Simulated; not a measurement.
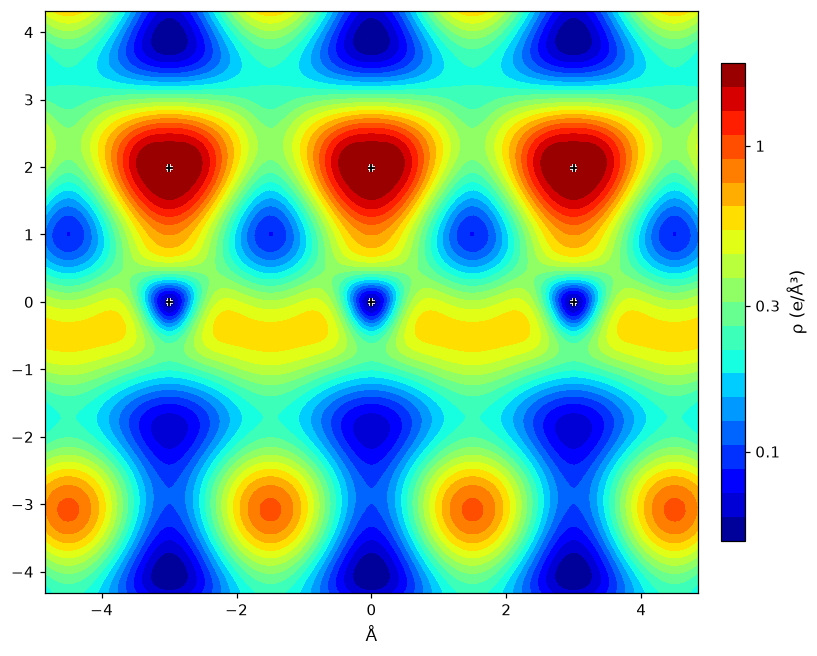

The valence pseudo-density on a plane through atoms (crosses mark nuclei in the plane).

The calculation used DFT PBE, scalar-relativistic, plane waves, PAW.

Candidates:
A. SnO, a = 5.47 Å, b = 5.48 Å, c = 10.22 Å, α = 90.00°, β = 90.00°, γ = 90.00°. Space group Cmce; a cell that goes back to a database of computed crystals (as listed there, or changed since), not necessarily the ambient phase.
B. SiC, a = 3.00 Å, b = 3.00 Å, c = 7.93 Å, α = 90.00°, β = 90.00°, γ = 120.00°. Space group R3m; not relaxed (largest force 0.5 eV/Å); computed pressure about 7 GPa in this cell.
C. Si$_{2}$W$_{3}$, a = 6.66 Å, b = 6.66 Å, c = 3.31 Å, α = 90.00°, β = 90.00°, γ = 90.00°. Space group P4/mbm; a structure from a database of computed crystals, not necessarily the ambient phase; changed on purpose from its base cell (strain +0.0050 x Voigt [1, 1, 0, 0, 0, 0], atoms carried along); computed pressure about −3 GPa in this cell.

### Which system is this?

Candidate B: SiC on the (100) plane of the conventional cell, which holds Si and C. Si–C (1.98 Å): ρ is about 0.76 e/Å³ halfway.

Time and hardware: 3 timed runs behind this (PBE single point; inputs of 2 to 10 atoms) took 5.2 to 50 s of wall time each, on 1 to 2 threads of Arm Neoverse V1 or Intel Xeon at 2.5 GHz (Skylake/Cascade Lake). The hosts were shared, and the program was a development build.
